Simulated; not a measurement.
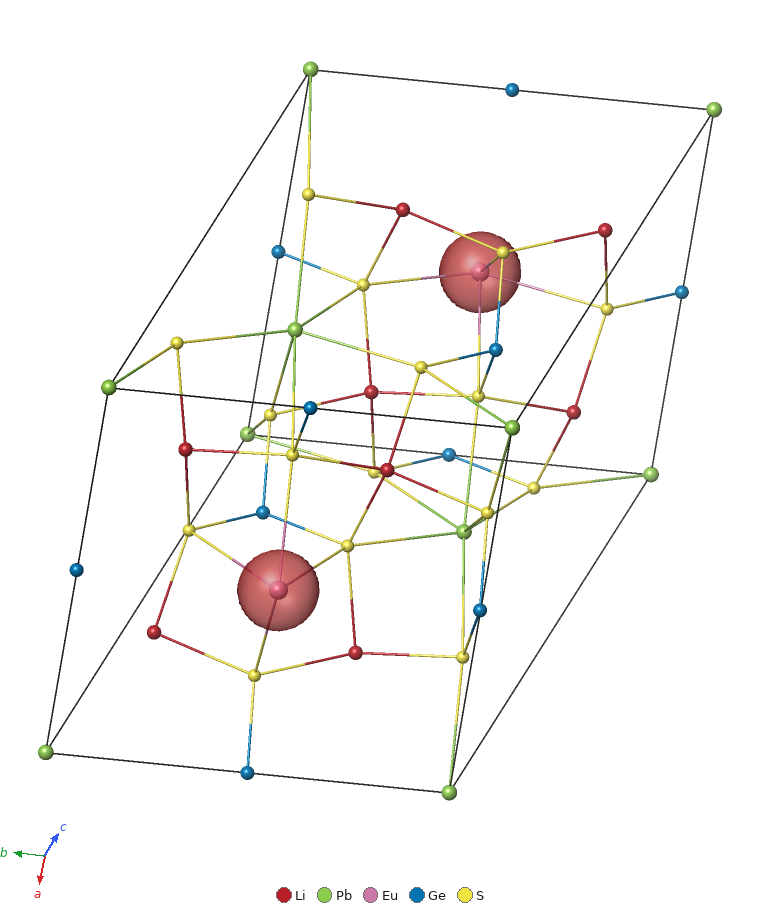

The picture shows: Li$_{8}$EuGe$_{4}$Pb$_{3}$S$_{16}$. Isosurfaces of the spin density at +0.2 (green) and −0.2 e/Å³ (red), seen at an oblique angle. Sticks mark near contacts.

Hubbard U of 6 eV on Eu f only; spin-polarised.

Computed with DFT PBE+U, scalar-relativistic, plane waves, PAW.

```yaml
crystal:
  lattice:
    - [6.55548, -6.55643, -0.00209]
    - [-6.55662, -6.55758, 0.00003]
    - [0.00186, 6.55576, -7.92179]
  atoms:
    - { symbol: Li, position: [0.87584, 0.37645, 0.25073] }
    - { symbol: Li, position: [0.12427, 0.12438, 0.74874] }
    - { symbol: Li, position: [0.37475, 0.87643, 0.25158] }
    - { symbol: Li, position: [0.62497, 0.62677, 0.75073] }
    - { symbol: Li, position: [0.37409, 0.37568, 0.24965] }
    - { symbol: Li, position: [0.62383, 0.12445, 0.74925] }
    - { symbol: Li, position: [0.87623, 0.87658, 0.25192] }
    - { symbol: Li, position: [0.12447, 0.62624, 0.74970] }
    - { symbol: Pb, position: [0.24938, 0.74890, 0.49983] }
    - { symbol: Eu, position: [0.49981, 0.50125, 0.00025] }
    - { symbol: Pb, position: [0.74850, 0.25261, 0.50024] }
    - { symbol: Pb, position: [0.99961, 0.99991, 0.00084] }
    - { symbol: Ge, position: [0.99951, 0.49964, 0.99930] }
    - { symbol: Ge, position: [0.25038, 0.25200, 0.50128] }
    - { symbol: Ge, position: [0.50062, 0.00184, 0.00134] }
    - { symbol: Ge, position: [0.74957, 0.75011, 0.49938] }
    - { symbol: S, position: [0.16914, 0.36838, 0.33847] }
    - { symbol: S, position: [0.41975, 0.11952, 0.84060] }
    - { symbol: S, position: [0.66697, 0.86370, 0.33473] }
    - { symbol: S, position: [0.91775, 0.61620, 0.83635] }
    - { symbol: S, position: [0.88261, 0.58136, 0.16095] }
    - { symbol: S, position: [0.13628, 0.33408, 0.66569] }
    - { symbol: S, position: [0.38546, 0.08330, 0.16538] }
    - { symbol: S, position: [0.63383, 0.83165, 0.66272] }
    - { symbol: S, position: [0.91786, 0.22085, 0.83632] }
    - { symbol: S, position: [0.16841, 0.97312, 0.33747] }
    - { symbol: S, position: [0.41923, 0.72323, 0.83945] }
    - { symbol: S, position: [0.66764, 0.47132, 0.33592] }
    - { symbol: S, position: [0.27796, 0.58127, 0.16068] }
    - { symbol: S, position: [0.52914, 0.33358, 0.66510] }
    - { symbol: S, position: [0.77984, 0.08247, 0.16388] }
    - { symbol: S, position: [0.02859, 0.83136, 0.66207] }
```

Question: Where is the spin, and how is it ordered?

Answer: The spin density sits on Eu: −6.9 μB in one cell of 32 atoms: a single local moment. The cell of the calculation (32 atoms) carries 7.0 μB of net spin moment. Only one sign reaches the isovalue.

Time and hardware: the PBE+U cell relaxation behind this (32 atoms in its input) needed 41 s of wall time on 8 threads of AMD EPYC 9R45 (Zen 5), with a peak memory of 4.8 GiB. The command was `dft run input.yaml --threads 8 --pin off --max-ram 14336MiB --backend cpu --events-out ev --progress --plain --runs-dir out`. The host was shared, so the time is rough. The program was a development build.
